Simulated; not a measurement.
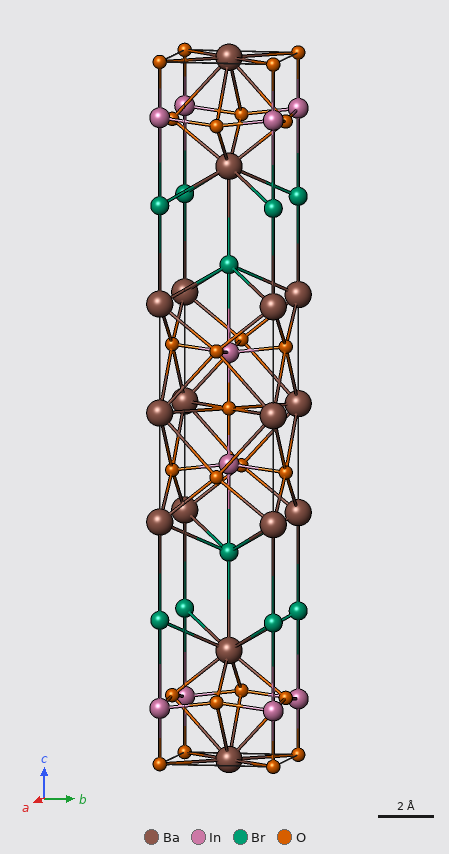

A ball-and-stick rendering, viewed slightly off an axis. The parallelepiped is the conventional unit cell.

The composition is Ba3In2Br2O5.

Which atoms are bonded to Br?

Answer. Five Ba and one In (about 3.3 to 3.7 Å to Ba, 3.3 Å to In).

Give the coordination environment of In.

Answer. Five O and one Br in a distorted octahedral arrangement (about 2.1 to 2.2 Å to O, 3.3 Å to Br).

Is the bonded network molecular, chain-like, layered or three-dimensional?

Answer. With all bonds counted the structure is a three-dimensional framework. Leaving out the bonds to Ba, what remains is In2Br2O5 layers parallel to (001).

The structure is a structure as deposited in the Crystallography Open Database, scaled to 103.2 % of the listed volume; no relaxation was done. It was the input of a calculation with the program.

Timing: the run behind this (12 atoms in its input) took 1.7 min on one thread (processor not recorded). The program was a development build.
